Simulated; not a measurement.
A series of calculations on LiMg

**1. A change**

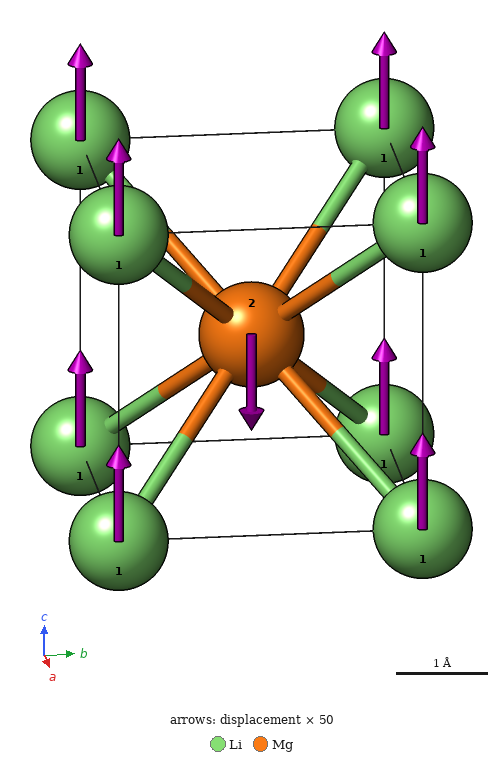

A symmetric starting cell of LiMg. The purple arrows show how the atoms are displaced, magnified 50 times. A ball-and-stick model of the cell of the calculation, seen from a free direction.

All numbers below come from DFT PBEsol, scalar-relativistic, plane waves, PAW. (plane-wave cutoff 420 eV; k-point mesh 12 × 12 × 10; occupations gaussian; smearing width 0.1 eV; no spin polarisation)

Q: What was done to the structure, and with what result?

A: Atoms are displaced by 0.02 Å: Li1 0.02 Å along +c, Mg2 0.02 Å along −c. No relaxation follows. The starting cell wasn't computed here and needn't be at equilibrium, so the pressure needn't be due to the change alone. Among the bonded contacts that change: Li–Mg 2.977 → 2.950 to 3.004 Å. The space group (tolerance 0.01 Å) goes from P4/mmm (No. 123) to P4mm (No. 99). The pressure is −0.4 GPa (not all of it need come from the change, since the unchanged cell can be under pressure at this level too). The principal stresses (compression positive) are −1.0 GPa along c and −0.2 GPa across it. The largest forces, 0.092 eV/Å, act on Li1 and Mg2; on Mg2 it points along +c.

**2. A change**

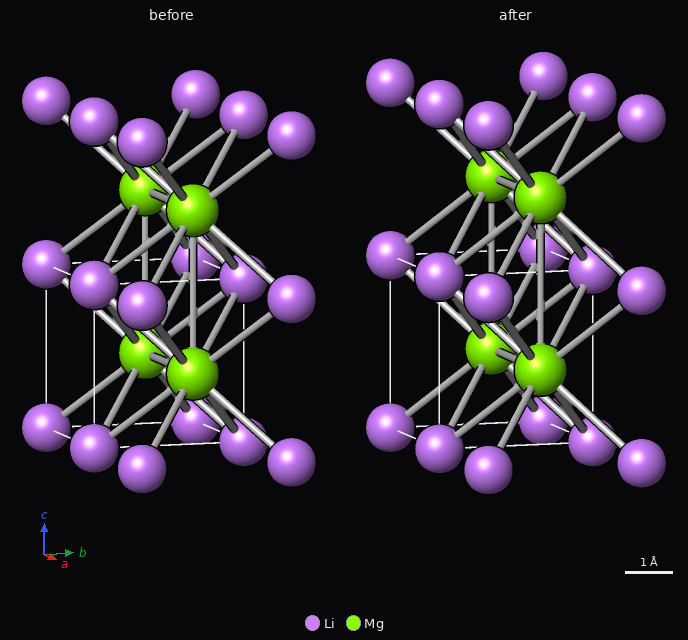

Left: a symmetric starting cell of LiMg. Right: the same structure after one change, at the same scale. Style: ball-and-stick. Shown: the cell of the calculation, repeated 2 × 1 × 2 with one cell outlined, slightly off an axis.

Theory: DFT PBEsol, scalar-relativistic, plane waves, PAW. Set-up: plane-wave cutoff 420 eV; k-point mesh 12 × 12 × 12; occupations gaussian; smearing width 0.1 eV; no spin polarisation.

Q: What distinguishes the right structure from the left one?

A: The cell is strained by +5.5 % along c and +2.5 % across it (volume +10.8 %), the atoms keeping their fractional coordinates. No relaxation follows. The starting cell wasn't computed here and needn't be at equilibrium, so the pressure needn't be due to the change alone.

Q: What does the change do?

A: Near-neighbour distances before and after: Mg–Mg 3.553 → 3.748 Å, Li–Mg 2.977 → 3.083 Å, Mg–Mg 3.378 → 3.463 Å. The space group stays P4/mmm (No. 123). The pressure is −2.5 GPa (not all of it need come from the change, since the unchanged cell can be under pressure at this level too). The principal stresses (compression positive) are −2.7 GPa along c and −2.3 GPa across it. All forces vanish by symmetry.

**3. Distortion**

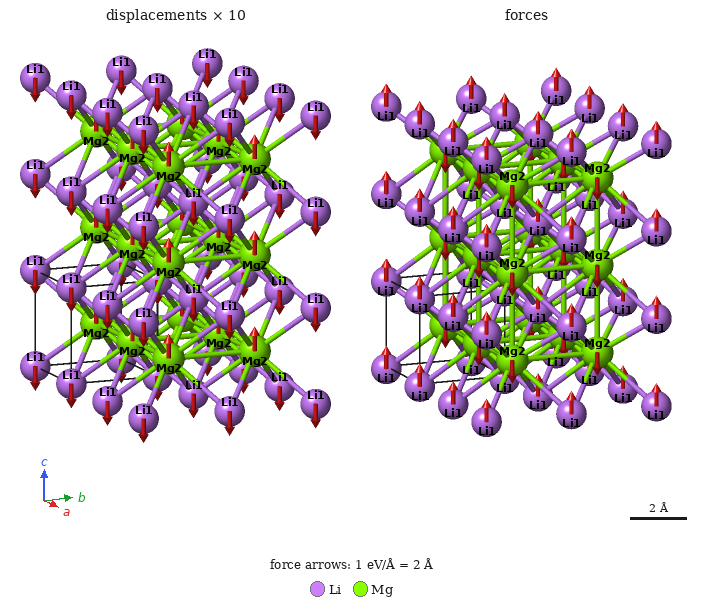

Left: a symmetric starting cell of LiMg, with red arrows for the displacements applied to it (without the part that the change of the cell carries along). Right: the displaced structure with the computed forces. Besides, the cell is strained by +3.2 % along [1 −1 0], −3.1 % along [1 1 0], −9.0 % along c (volume −9.0 %). A ball-and-stick model of the cell of the calculation, repeated 3 × 2 × 3 with one cell outlined, seen slightly off an axis.

These are results of an electronic-structure code, DFT PBEsol, scalar-relativistic, plane waves, PAW, not measurements. (plane-wave cutoff 420 eV; k-point mesh 12 × 12 × 12; occupations gaussian; smearing width 0.1 eV; no spin polarisation)

Where do the forces point?

Atoms are displaced by 0.09 Å relative to the cell: Li1 0.09 Å along −c, Mg2 0.09 Å along +c. No relaxation follows. The starting cell wasn't computed here and needn't be at equilibrium, so the pressure needn't be due to the change alone. The pressure is 2.6 GPa (not all of it need come from the change, since the unchanged cell can be under pressure at this level too). The principal stresses (compression positive) are 5.1 GPa along [1 1 0], 2.7 GPa along c, 0.1 GPa along [1 −1 0]. The largest forces, 0.43 eV/Å, act on Li1 and Mg2; on Li1 it points along +c. The forces point straight back along the displacements (cosine −1.00). Near-neighbour distances before and after: Mg–Mg 3.553 → 3.234 Å, Li–Mg 2.977 → 2.723 to 3.051 Å. The space group (tolerance 0.01 Å) goes from P4/mmm (No. 123) to Cmm2 (No. 35).

Time and hardware: 3 timed runs behind this (PBEsol single point; inputs of 2 atoms) took 2.3 to 5.7 s of wall time each, on one thread (processor not recorded). The program was a development build.
